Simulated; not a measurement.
HRh

The calculation's input:

```
crystal:
  lattice:
    - [0.0, 1.9852798871, 1.9852798871]
    - [1.9852798871, 0.0, 1.9852798871]
    - [1.9852798871, 1.9852798871, 0.0]
  atoms:
    - { symbol: Rh, position: [0.0, 0.0, 0.0] }
    - { symbol: H, position: [0.5, 0.5, 0.5] }
hamiltonian:
  xc: pbe
  pseudopotentials: { kind: paw }
kpoints:
  mp_grid: { grid: [11, 11, 11] }
scf:
  occupations: { method: fermi_dirac, width: 0.05 }
output:
  forces: true
  stress: true
  eigenvalues: true
  write_density: true
  write_potential: true
  elf: true
  volumetric_format: npy
```

Command:

```sh
dft run input.yaml --threads 2 --pin off --max-ram 5120MiB --backend cpu --events-out ev --progress --plain --runs-dir out
```

Below, planes, directions and counts refer to the conventional cell (a = 3.97 Å, b = 3.97 Å, c = 3.97 Å, α = 90.00°, β = 90.00°, γ = 90.00°).

Space group Fm-3m; a structure from a database of computed crystals, not necessarily the ambient phase; computed pressure about 13 GPa in this cell.

Theory: Kohn-Sham DFT of a periodic cell, PBE, built-in PAW.

Q: What will maps of the valence pseudo-density and electron localisation function show?

A: Rh–H (1.99 Å): ρ is about 0.74 e/Å³ halfway; the ELF climbs to about 0.95 towards the hydrogen.

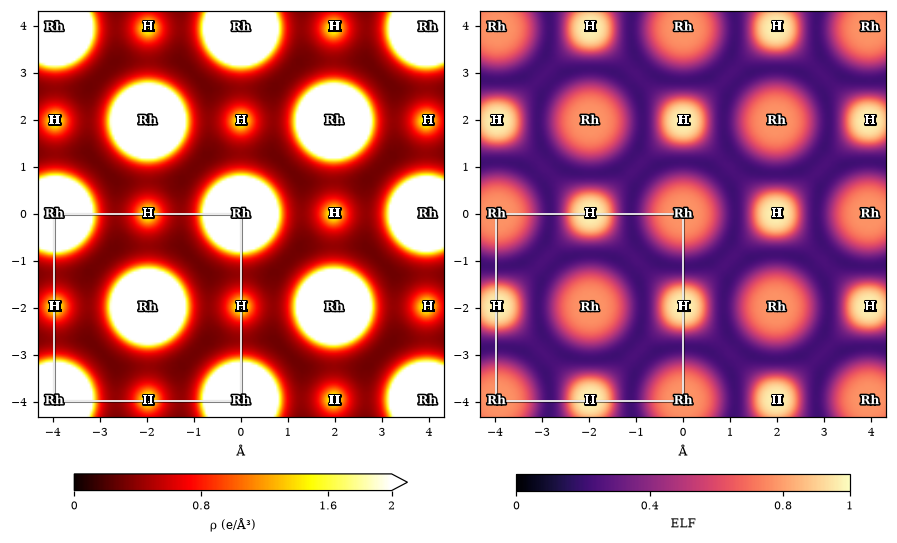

Computed valence pseudo-density and electron localisation function on the (001) plane of the conventional cell, in this order. 

Timing: the PBE single point behind this (2 atoms in its input) took 0.69 s of wall time on 2 threads of Arm Neoverse V1, with a peak memory of 0.26 GiB. The host was shared, so the time is rough. The program was a development build.
